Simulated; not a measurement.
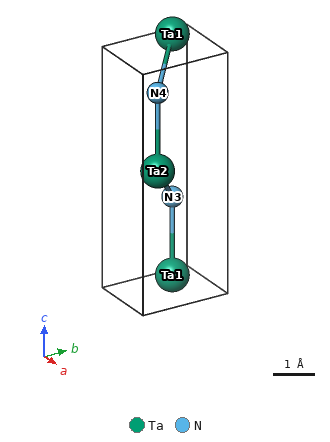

The structure as given in the input (ball-and-stick view of the cell of the calculation, seen slightly off an axis; atoms are numbered from 1 in the order of the input).

# What a change does: geometry relaxation on TaN

System: TaN (P6₃mc, 4 atoms in the cell).
Method of run A: DFT PBE, scalar-relativistic, plane waves, PAW, no spin polarisation.

The structure derives from an entry of the Crystallography Open Database. Text and figures count atoms from 1; the logs count them from 0 in places.

### Input, run A
```yaml
crystal:
  lattice:
    - [3.1750835012, 0.0, 0.0]
    - [-1.5875417506, 2.7497029712, 0.0]
    - [0.0, 0.0, 6.1401005345]
  atoms:
    - { symbol: Ta, position: [0.3333333333, 0.6666666667, 0.0301068634] }
    - { symbol: Ta, position: [0.6666666667, 0.3333333333, 0.5301068634] }
    - { symbol: "N", position: [0.3333333333, 0.6666666667, 0.3548931366] }
    - { symbol: "N", position: [0.6666666667, 0.3333333333, 0.8548931366] }
basis:
  ecutwfc: 420
kpoints:
  mp_grid: { grid: [18, 18, 8] }
hamiltonian:
  xc: pbe
scf:
  occupations: { method: fermi_dirac, width: 0.15 }
output:
  forces: true
  stress: true
  eigenvalues: true
relax:
  adjacent_minimum: "off"
  f_tol: 0.001
  max_steps: 60
  cell: { stress_tol: 0.01, fix: [volume] }
```

Command:
```bash
dft run input.yaml --threads 1 --pin off --max-ram 3072MiB --backend cpu --events-out ev --progress --plain --runs-dir out
```

Hardware: 1 thread of Intel Xeon @ 2.90GHz (Ice Lake), 64 GiB of memory available, shared host.

### Output, shortened to warnings, some set-up lines, iterations and results (run A)
```
Basis set: ecut = 420 eV, 1065 PW (Γ), exchange–correlation on 48×48×90 points (8 copies of the dense FFT grid, shifted against one another)
Symmetry: 12 space group operations
k-points: 185 of 2592 (time reversal used)
Initial density: superposition of atomic densities (neutral atoms: chi_scale 0, normalization atom), corrected by the library's trained network
[...]
SCF iter   1: F=—  HF=-20635.566536 eV  |F-HF|=—  |Δ(HF+E_count)|=         —  Δρ=8.07e-3  dr2=2.37e-2  ethr=1.77e-3  ⟨swp⟩=5.0  Hψ=18940  notcnv=0
SCF iter   2: F=—  HF=-20635.565108 eV  |F-HF|=—  |Δ(HF+E_count)|=   1.43e-3  Δρ=4.23e-3  dr2=4.97e-3  ethr=6.58e-5  ⟨swp⟩=1.0  Hψ=5743  notcnv=0
SCF iter   3: F=—  HF=-20635.565458 eV  |F-HF|=—  |Δ(HF+E_count)|=   3.51e-4  Δρ=1.67e-3  dr2=1.27e-3  ethr=1.38e-5  ⟨swp⟩=2.6  Hψ=5968  notcnv=0
SCF iter   4: F=—  HF=-20635.565419 eV  |F-HF|=—  |Δ(HF+E_count)|=   4.00e-5  Δρ=3.42e-4  dr2=3.43e-5  ethr=3.52e-6  ⟨swp⟩=2.1  Hψ=5664  notcnv=0
SCF iter   5: F=—  HF=-20635.565427 eV  |F-HF|=—  |Δ(HF+E_count)|=   8.56e-6  Δρ=4.46e-5  dr2=9.67e-7  ethr=9.54e-8  ⟨swp⟩=2.6  Hψ=6612  notcnv=0
[... 43 lines ...]
SCF iter   3: F=—  HF=-20635.566553 eV  |F-HF|=—  |Δ(HF+E_count)|=  3.64e-12  Δρ=3.01e-7  dr2=3.61e-11  ethr=1.00e-12  ⟨swp⟩=1.6  Hψ=4730  notcnv=0
SCF iter   4: F=—  HF=-20635.566553 eV  |F-HF|=—  |Δ(HF+E_count)|=  1.09e-11  Δρ=8.83e-8  dr2=4.99e-12  ethr=1.00e-12  ⟨swp⟩=1.0  Hψ=4255  notcnv=0
SCF iter   5: F=-20635.566553 eV  HF=-20635.566553 eV  |F-HF|=0.00e0  |Δ(HF+E_count)|=  1.09e-11  Δρ=4.89e-8  dr2=1.38e-12  ethr=1.00e-12  ⟨swp⟩=5.2  Hψ=16396  notcnv=0
SCF 8 converged in 5 iterations: F = -20635.566553 eV  dr2 = 1.38e-12
relax step   8: F+E_penalty+E_count = -20635.56655337 eV  Δ(F+E_penalty+E_count) = -6.895e-6 eV  max|allowed force component| = 2.300e-5 eV/Å  Δτ_max = 0.0000 Å  P = -4.518 …
basis re-selected at this cell: Δ(F+E_penalty+E_count) = -6.895e-6 eV, ΔP = +0.000 GPa vs the last step (what re-selecting the basis moved, of the pressure what is left beyond the Pulay correction that the steps carried, after the strain that the cell walked since its last selection, with what the …
SCF converged after 5 iterations
Free energy (F): -20635.566553 eV
Harris-Foulkes:  -20635.566553 eV  (|F-HF|=0.00e0)
Internal energy: -20635.484351 eV  (E = F + TS)
E sigma→0 (E₀):  -20635.525452 eV
Entropy (-TS):   -0.082202 eV (-20.551 meV/atom)
Fermi energy:    15.866954 eV
--- Per-component energies (eV) ---
  E_band       = -260.282811
  E_kinetic    = 990.126695
  E_local      = -1684.801149  (includes V_loc(G=0)·N_el)
  E_nonlocal   = 119.945266
  E_hartree    = 568.867479
  E_xc         = -555.679740
  E_vxc        = -558.982576  (∫ρ·V_xc dr)
  E_paw        = -17047.745634  (= ΣΔE_a)
  E_vpaw       = -264.306499  (= ΣTr[D̂ρ^β])
  E_aug_tail   = 0.000504  (compensation charges beyond the density's cutoff)
  E_ewald      = -3026.197772
  E_smearing   = -0.082202  (= −TS)
  E_closure    = 0.000000  (closes the sum)
  Σ components = -20635.566553   (vs F -20635.566553, Δ=0.00e0)
--- Forces (eV/Å), atoms counted from 1 ---
  atom   1  Ta     0.00000000    -0.00000000     0.00002379
  atom   2  Ta    -0.00000000     0.00000000     0.00002379
  atom   3  N      0.00000000    -0.00000000    -0.00002221
  atom   4  N     -0.00000000     0.00000000    -0.00002221
  max |Σ_I F_I| component: 3.16e-6 eV/Å
--- Stress (GPa, compression-positive) ---
       -4.517284      -0.000000      -0.000000
       -0.000000      -4.517284       0.000000
       -0.000000       0.000000      -4.518528
  P = ⅓ Tr σ = -4.5177 GPa (-45.177 kbar)
--- Relaxed structure (6 steps of the walk, 6 accepted, 2 SCFs on fresh bases) ---
  F+E_penalty+E_count = -20635.56655337 eV   max|allowed force component| = 2.300e-5 eV/Å   (the final SCF, on the basis selected at the relaxed cell)
  cell:  # Å, volume = 53.6064 Å³
    - [3.1820276302487316, -2.5642398971765847e-19, -2.094790602392582e-34]
    - [-1.5910138151243658, 2.7557167633393984, 8.538045633194789e-34]
    - [-4.050987916537956e-34, 1.672665978441482e-33, 6.113330731505339]
  atoms:
    - { symbol: Ta, position: [0.3333333333333333, 0.6666666666666666, 0.029676931590644884] }
[...]
```

For run B the input was changed thus:
```diff
+  hubbard: { sites: [{ species: Ta, l: d, u_eff: 4.0 }], double_counting: fll }
-  occupations: { method: fermi_dirac, width: 0.15 }
+  occupations: { method: tetrahedron_uncorrected }
```

What does this change do to the results?

The total energies belong to different models, so their difference says nothing on which is more stable or more accurate. The pressure goes from −4.52 to −1.63 GPa. The SCF takes 36 iterations over all geometry steps against 37. The two runs start from different initial densities, which also moves the count.

### Output, shortened to warnings, some set-up lines, iterations and results (run B)
```
Warning: relax: with tetrahedron occupations the Hellmann–Feynman forces and the energy need not agree along the walk (scf.occupations.method in the input reference, under Limitations); prefer a smearing scheme for the relaxation and re-run the relaxed geometry with tetrahedron occupations for the final energies/DOS
Basis set: ecut = 420 eV, 1065 PW (Γ), exchange–correlation on 48×48×90 points (8 copies of the dense FFT grid, shifted against one another)
Symmetry: 12 space group operations
k-points: 185 of 2592 (time reversal used)
Initial density: superposition of atomic densities (chi_scale 0.1, normalization cell, long waves of neutral atoms under a Hubbard term (reshape's long-wave potential 0.00 eV rms, cloud 2.41 Å wide))
[...]
SCF iter   1: F=—  HF=-20627.032504 eV  |F-HF|=—  |Δ(HF+E_count)|=         —  Δρ=8.29e-2  dr2=4.19e0  ethr=3.10e-3  ⟨swp⟩=5.9  Hψ=18323  notcnv=0
SCF iter   2: F=—  HF=-20626.324046 eV  |F-HF|=—  |Δ(HF+E_count)|=   7.08e-1  Δρ=3.69e-2  dr2=3.38e-1  ethr=3.10e-3  ⟨swp⟩=2.6  Hψ=8362  notcnv=0
SCF iter   3: F=—  HF=-20626.415303 eV  |F-HF|=—  |Δ(HF+E_count)|=   9.13e-2  Δρ=2.08e-2  dr2=1.30e-1  ethr=9.39e-4  ⟨swp⟩=2.0  Hψ=5837  notcnv=0
SCF iter   4: F=—  HF=-20626.447483 eV  |F-HF|=—  |Δ(HF+E_count)|=   3.22e-2  Δρ=8.79e-3  dr2=2.76e-2  ethr=3.62e-4  ⟨swp⟩=2.2  Hψ=5195  notcnv=0
SCF iter   5: F=—  HF=-20626.453811 eV  |F-HF|=—  |Δ(HF+E_count)|=   6.33e-3  Δρ=1.87e-3  dr2=1.33e-3  ethr=7.68e-5  ⟨swp⟩=2.1  Hψ=6283  notcnv=0
[... 40 lines ...]
SCF iter   3: F=—  HF=-20626.461863 eV  |F-HF|=—  |Δ(HF+E_count)|=  1.82e-11  Δρ=3.73e-7  dr2=5.72e-11  ethr=1.00e-12  ⟨swp⟩=2.1  Hψ=5680  notcnv=0
SCF iter   4: F=—  HF=-20626.461863 eV  |F-HF|=—  |Δ(HF+E_count)|=  1.82e-11  Δρ=1.06e-7  dr2=7.35e-12  ethr=1.00e-12  ⟨swp⟩=2.0  Hψ=4806  notcnv=0
SCF iter   5: F=-20626.461863 eV  HF=-20626.461863 eV  |F-HF|=7.28e-12  |Δ(HF+E_count)|=  3.64e-12  Δρ=5.14e-8  dr2=1.36e-12  ethr=1.00e-12  ⟨swp⟩=4.3  Hψ=16759  notcnv=0
SCF 7 converged in 5 iterations: F = -20626.461863 eV  dr2 = 1.36e-12
relax step   7: F+E_penalty+E_count = -20626.46186333 eV  Δ(F+E_penalty+E_count) = -1.361e-6 eV  max|allowed force component| = 7.312e-5 eV/Å  Δτ_max = 0.0000 Å  P = -1.626 …
basis re-selected at this cell: Δ(F+E_penalty+E_count) = -1.361e-6 eV, ΔP = +0.000 GPa vs the last step (what re-selecting the basis moved, of the pressure what is left beyond the Pulay correction that the steps carried, after the strain that the cell walked since its last selection, with what the …
SCF converged after 5 iterations
Free energy (F): -20626.461863 eV
Harris-Foulkes:  -20626.461863 eV  (|F-HF|=7.28e-12)
Internal energy: -20626.461863 eV  (E = F + TS)
E sigma→0 (E₀):  -20626.461863 eV
Fermi energy:    16.106414 eV
--- Per-component energies (eV) ---
  E_band       = -258.185258
  E_kinetic    = 989.688123
  E_local      = -1676.351267  (includes V_loc(G=0)·N_el)
  E_nonlocal   = 119.150100
  E_hartree    = 564.336616
  E_xc         = -555.827979
  E_vxc        = -559.147798  (∫ρ·V_xc dr)
  E_hubbard    = 8.902813  (on-site DFT+U / exact-exchange correction)
  E_vhub       = 3.581871  (the Hubbard potential's part of the band-sum identity)
  E_paw        = -17047.374129  (= ΣΔE_a)
  E_vpaw       = -263.780007  (= ΣTr[D̂ρ^β])
  E_aug_tail   = 0.000496  (compensation charges beyond the density's cutoff)
  E_ewald      = -3028.986637
  E_smearing   = -0.000000  (= −TS)
  E_closure    = 0.000000  (closes the sum)
  Σ components = -20626.461863   (vs F -20626.461863, Δ=0.00e0)
--- Forces (eV/Å), atoms counted from 1 ---
  atom   1  Ta     0.00000000    -0.00000000    -0.00007222
  atom   2  Ta    -0.00000000     0.00000000    -0.00007222
  atom   3  N      0.00000000     0.00000000     0.00007403
  atom   4  N      0.00000000    -0.00000000     0.00007403
  max |Σ_I F_I| component: 3.61e-6 eV/Å
--- Stress (GPa, compression-positive) ---
       -1.625890       0.000000      -0.000000
        0.000000      -1.625890       0.000000
       -0.000000       0.000000      -1.625750
  P = ⅓ Tr σ = -1.6258 GPa (-16.258 kbar)
Occupation matrices written to [file]
--- Relaxed structure (5 steps of the walk, 5 accepted, 2 SCFs on fresh bases) ---
  F+E_penalty+E_count = -20626.46186333 eV   max|allowed force component| = 7.312e-5 eV/Å   (the final SCF, on the basis selected at the relaxed cell)
  cell:  # Å, volume = 53.6064 Å³
    - [3.164948768172235, 3.7626275847105394e-19, -2.0542462681527294e-33]
    - [-1.5824743840861175, 2.740926034913422, 1.8230047318512052e-33]
[...]
```

### The two runs side by side

| quantity | run A | run B |
| --- | --- | --- |
| outcome | converged | converged |
| free energy per atom (eV) | −5158.8916 | −5156.6155 |
| energy per atom, smearing taken to zero (eV) | −5158.8814 | −5156.6155 |
| pressure (GPa) | −4.52 | −1.63 |
| largest force (eV/Å) | 0.000 | 0.000 |
| SCF iterations | 37 | 36 |
| irreducible k-points | 185 | 185 |
| wall time (shared host) | 2.5 min | 3.2 min |

For both runs: Results are sensitive to the k-point mesh. Spin–orbit coupling is left out, which matters for Ta.
